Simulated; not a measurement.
System: FeO.

Space group I4/mmm; the calculation finds a residual pressure of about 3 GPa at this fixed cell; spin-polarised. Net moment 0.0 μB in the 4-atom cell of the calculation; not all magnetic orders were tried. Effective Hubbard U: 5.3 eV on Fe d. The cell comes from a database of computed structures, not from a measurement.

```cif
data_structure
_symmetry_space_group_name_H-M 'P 1'
_symmetry_Int_Tables_number 1
_cell_length_a 3.0780
_cell_length_b 3.0780
_cell_length_c 5.2563
_cell_angle_alpha 102.666
_cell_angle_beta 102.666
_cell_angle_gamma 62.732
_cell_volume 42.78
loop_
_atom_site_label
_atom_site_type_symbol
_atom_site_fract_x
_atom_site_fract_y
_atom_site_fract_z
_atom_site_occupancy
Fe1 Fe 0.50000 0.50000 0.50000 1
Fe2 Fe 0.00000 0.00000 0.00000 1
O1 O 0.75000 0.75000 0.25000 1
O2 O 0.25000 0.25000 0.75000 1
```

These are results of DFT PBE+U, scalar-relativistic, plane waves, PAW, not measurements.

### What makes up the frontier states of this crystal?

It is gapped, with a Kohn–Sham gap of 2.2 eV on the k-point mesh.
- The top of the valence band: O 2p (50 %) and Fe 3d (50 %) by Löwdin projection on a minimal orbital set; in space Fe about 55 % and O about 45 %.
- The bottom of the conduction band: Fe 4s (55 %), O 2s (30 %) and O 2p (10 %) by Löwdin projection on a minimal orbital set; in space O about 60 % and Fe about 40 %.

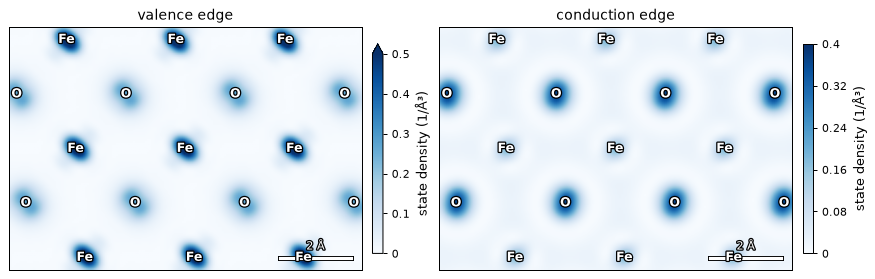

Computed densities of these states (windows −0.6 to 0.0 eV and +2.2 to +2.8 eV about the valence-band maximum) on the (101) plane of the calculation cell.

In a PAW calculation such maps are meaningful between the atoms, not at the nuclei.

Two timed runs behind this (inputs of 4 atoms) needed 2.2 min of wall time each, on 2 threads of Arm Neoverse V1. Launch command: `dft run input.yaml --threads 2 --pin off --max-ram 4096MiB --backend cpu --events-out ev --progress --plain --runs-dir out`. The hosts were shared, so the times are rough. The program was a development build.
